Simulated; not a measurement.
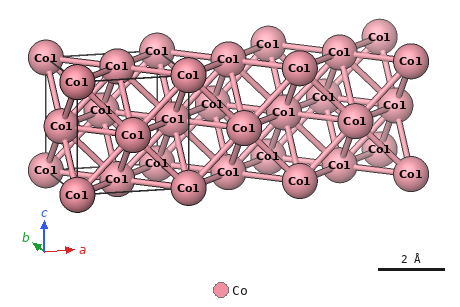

Reference structure: solid Co (set up in Fm-3m). The picture is a ball-and-stick view of the conventional cell (4 times the calculation's cell), repeated 3 × 1 × 1 with one cell outlined, seen slightly off an axis. Lengths and directions refer to the drawn axes.

Computed with DFT r2SCAN, scalar-relativistic, plane waves, PAW. (plane-wave cutoff 500 eV; k-point mesh 20 × 20 × 20; occupations gaussian; smearing width 0.1 eV; collinear spin)

Change: All lengths are scaled by +1.0 % (volume +3.0 %), the atoms keeping their fractional coordinates. No relaxation follows.

What is the effect?

It costs 6.3 meV per atom. Pressure: 0.0 GPa before, −6.0 GPa after. All forces vanish by symmetry. The absolute magnetisation per cell goes from 2.08 to 2.10 μB (net moment 1.84 and 1.85 μB). Among the bonded contacts that change: Co–Co 2.484 → 2.508 Å. The space group stays Fm-3m (No. 225).

Time and hardware: of two timed runs behind this (r2SCAN single point), the shorter needed 24 s of wall time and the longer 30 s, on one thread of Arm Neoverse V1. The hosts were shared, and the program was a development build.
